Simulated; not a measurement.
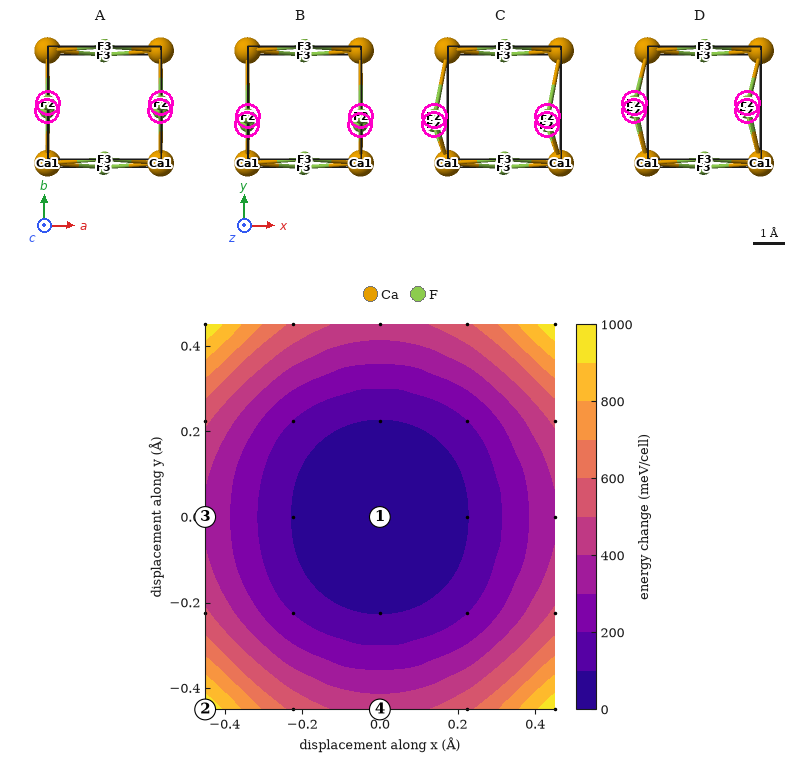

Solid CaF$_{2}$ (P4/mmm): F2 (one in each cell of 3 atoms) is moved over the plane of the Cartesian directions x and y, all else fixed. The map is interpolated between the computed points (dots). The frames are shuffled; each belongs to one numbered point. The picture is a ball-and-stick view of the cell of the calculation, seen nearly along the normal of the scanned plane. The ringed atoms are those of the scanned coordinates.

Level of theory: DFT LDA, scalar-relativistic, plane waves, PAW. Settings: plane-wave cutoff 420 eV; k-point mesh 6 × 6 × 8; occupations gaussian; smearing width 0.05 eV; no spin polarisation. Energies (free energies at the smearing named) are counted from the cell as listed in its source, which wasn't relaxed.

> Which frame belongs to which numbered point?

Point 1 is frame A, at (0.000, 0.000) and 0 meV/cell; 2 is frame C, at (−0.450, −0.450) and 980 meV/cell; 3 is frame D, at (−0.450, 0.000) and 389 meV/cell; 4 is frame B, at (0.000, −0.450) and 460 meV/cell. In pairs of (displacement along x (Å); displacement along y (Å)): the lowest computed point lies at (0.000, 0.000) (0 meV/cell), the highest at (−0.450, −0.450), (0.450, 0.450), (−0.450, 0.450), (0.450, −0.450) (980 meV/cell).  Over the ranges scanned the energy rises by about as much along both axes.

Run times: 9 of the runs behind this (LDA single point; inputs of 3 atoms) took 4.3 to 30 s of wall time each (median 20 s), on one thread of AMD EPYC (Zen 3) or Intel Xeon at 2.5 GHz (Skylake/Cascade Lake). Launch command: `dft run input.yaml --threads 1 --pin off --max-ram 2560MiB --backend cpu --events-out ev --progress --plain --runs-dir out`. The hosts were shared, and the program was a development build.
